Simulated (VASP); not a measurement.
The cell below is GeI$_{2}$ (P-3m1). Source of the atomic positions: a cell listed in the Materials Project, as set up for an electronic-structure calculation.

```cif
data_structure
_symmetry_space_group_name_H-M 'P 1'
_symmetry_Int_Tables_number 1
_cell_length_a 4.2631
_cell_length_b 4.2631
_cell_length_c 21.8016
_cell_angle_alpha 90.000
_cell_angle_beta 90.000
_cell_angle_gamma 120.000
_cell_volume 343.14
loop_
_atom_site_label
_atom_site_type_symbol
_atom_site_fract_x
_atom_site_fract_y
_atom_site_fract_z
_atom_site_occupancy
I1 I 0.66667 0.33333 0.41148 1
I2 I 0.33333 0.66667 0.58852 1
I3 I 0.66667 0.33333 0.92016 1
I4 I 0.33333 0.66667 0.07984 1
I5 I 0.00000 0.00000 0.74844 1
I6 I 0.00000 0.00000 0.25156 1
Ge1 Ge 0.66667 0.33333 0.66844 1
Ge2 Ge 0.33333 0.66667 0.33156 1
Ge3 Ge 0.00000 0.00000 0.00000 1
```

Atoms are hard spheres with van der Waals radii (Alvarez): I 2.04 Å, Ge 2.29 Å.

Question: Find the largest hole by geometry, and further ones that a grid search gives (radius above 0.15 Å; smaller ones may be missed, and maxima closer than 0.25 Å are merged).

Answer:
| hole | site | x, y, z | radius (Å) | nearest atoms | shape |
| --- | --- | --- | --- | --- | --- |
| V1 | 1b | 0.000, 0.000, 0.500 | 1.09 | 6 I | octahedral |
| V2 | 2d | 0.333, 0.667, 0.834 | 1.05 | 6 I | octahedral |
| V3 | 2d | 0.667, 0.333, 0.534 | 0.64 | 4 I + 1 Ge | trigonal bipyramidal |
| V4 | 6i | 0.359, 0.641, 0.200 | 0.59 | 3 I + 1 Ge (then 1 I) | 4-coordinate |
| V5 | 6i | 0.026, 0.974, 0.868 | 0.58 | 3 I + 1 Ge (then 1 I) | 4-coordinate |

Nearest atoms are those whose sphere lies within 0.15 Å of the hole's sphere; in brackets, those within 0.5 Å. The largest sphere that fits anywhere has a diameter of 2.18 Å; the largest that can travel through the crystal, about 1.1 Å.

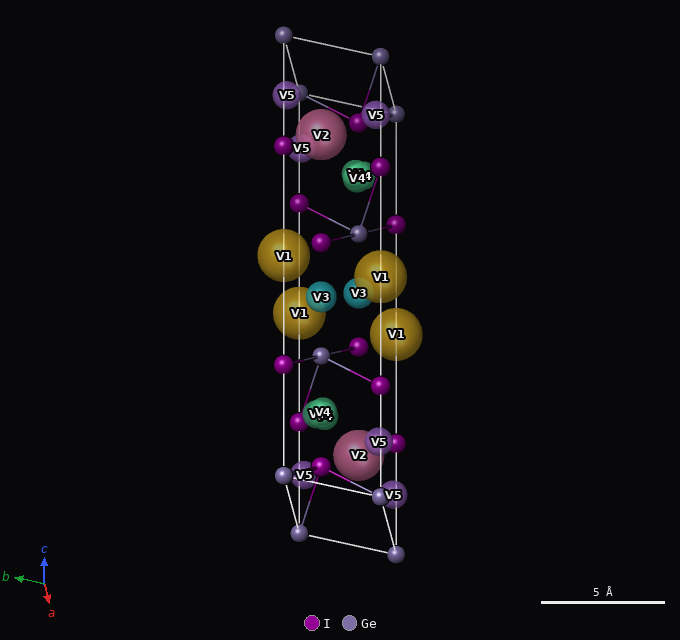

Translucent spheres (V1, V2, V3, V4, V5) fill the 5 holes listed first by a grid search for holes with a radius above 0.15 Å (the largest is sure; smaller ones may be missed, and maxima closer than 0.25 Å are merged) at their true size; atoms are drawn smaller than their model radii. View from a free direction.

Timing: the PBE single point behind this (9 atoms in its input) took 2.7 min of wall time on one MPI rank of Intel Xeon 6975P-C (Granite Rapids). Command: `mpirun -np 1 vasp_std > vasp.out`. The host was shared with other jobs.
